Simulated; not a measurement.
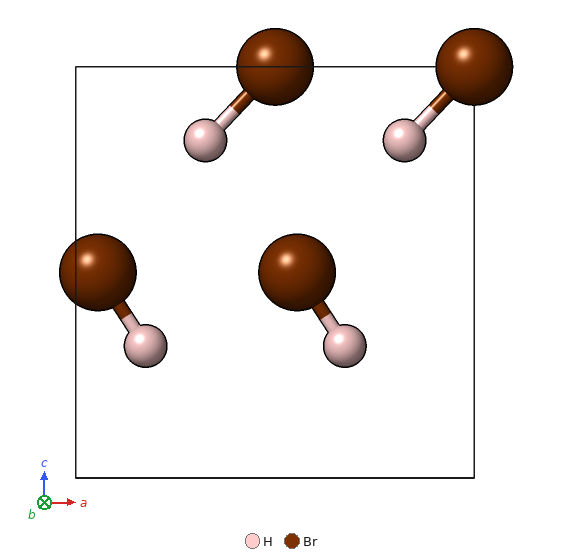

The image is a ball-and-stick drawing of a crystal, viewed along the b axis. Thin lines show the conventional unit cell, with boundary atoms drawn in all their periodic places. Finite groups of bonded atoms are drawn whole.

The lattice constants are a = 5.44 Å, b = 6.12 Å, c = 5.61 Å, α = 90.00°, β = 90.00°, γ = 90.00°.

Treated as bonds: Br–H up to 1.81 Å (cut-off distances).

The composition is HBr.

Q: Which of the Bravais lattices applies?

A: Base-centred monoclinic.

Q: Give the coordination environment of H.

A: One Br at about 1.2 to 1.4 Å.

Q: How is Br coordinated?

A: One H at about 1.2 to 1.4 Å.

Q: How do the bonded atoms link up through the crystal?

A: The bonds build separate HBr groups.

Origin of the cell: a structure as deposited in the Crystallography Open Database. The cell was then strained or its atoms displaced on purpose. The program was used for an electronic-structure calculation on it.

At this level of theory the cell isn't at rest (compressed, at 8 GPa and force components up to 9.0 eV/Å), so its distances can differ from those at equilibrium, the more so the softer the solid.

Timing: the LDA single point behind this (4 atoms in its input) took 1.8 s (wall time) on one thread (processor not recorded). Command: `dft run input.yaml --threads 1 --pin off --max-ram 1228MiB --backend cpu --events-out ev --progress --plain --runs-dir out`. The program was a development build.
